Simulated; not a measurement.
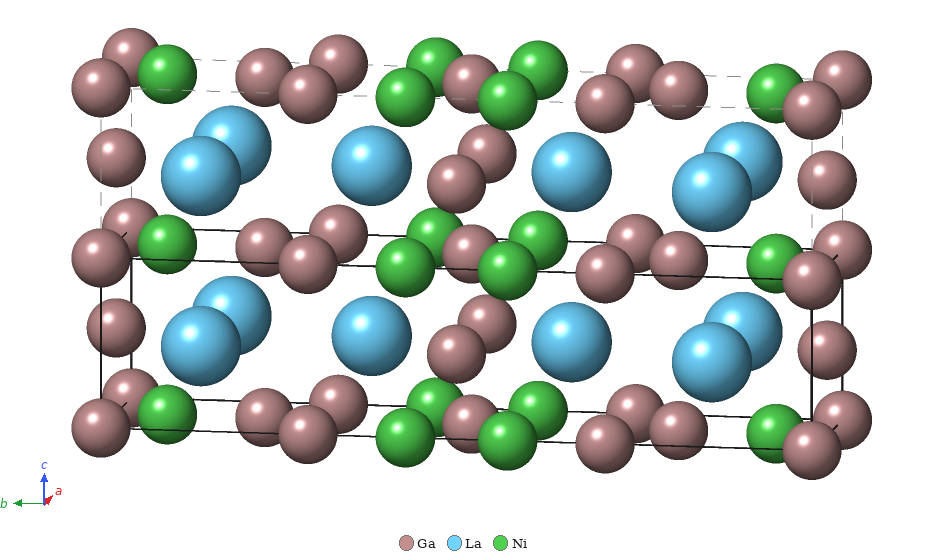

Structure drawing (spheres-only), viewed from a general direction. The solid frame is a single conventional unit cell within a 1×1×2 block.

LaGa₂Ni, space group Cmmm (No. 65), a = 4.21 Å, b = 17.46 Å, c = 4.18 Å, α = 90.00°, β = 90.00°, γ = 90.00°.

All computed values are from the program, DFT PBEsol, scalar-relativistic, plane waves, PAW. Settings: an energy cutoff of 420 eV, k-points about 0.27 Å⁻¹ apart, Gaussian smearing of 0.05 eV, no spin polarisation (a spin-restricted run, not always the ground state).

Question: What does the calculation say: metal or gapped?

Answer: No gap: in this calculation bands cross the Fermi level.

Question: What is the pressure at this volume?

Answer: The computed pressure is -0.1 GPa, close to zero.

Its origin is a structure listed in the Materials Project. Earlier steps of the study, as a rule a relaxation of our own, may have changed the cell and positions, so they can lie some per cent off the listed ones. It went into a calculation with the program.

Timing: the PBEsol single point behind this (16 atoms in its input) took 4.5 s on 8 threads of Intel Xeon 6975P-C (Granite Rapids), with a peak memory of 2.1 GiB. The host was shared with other jobs. The program was a development build.
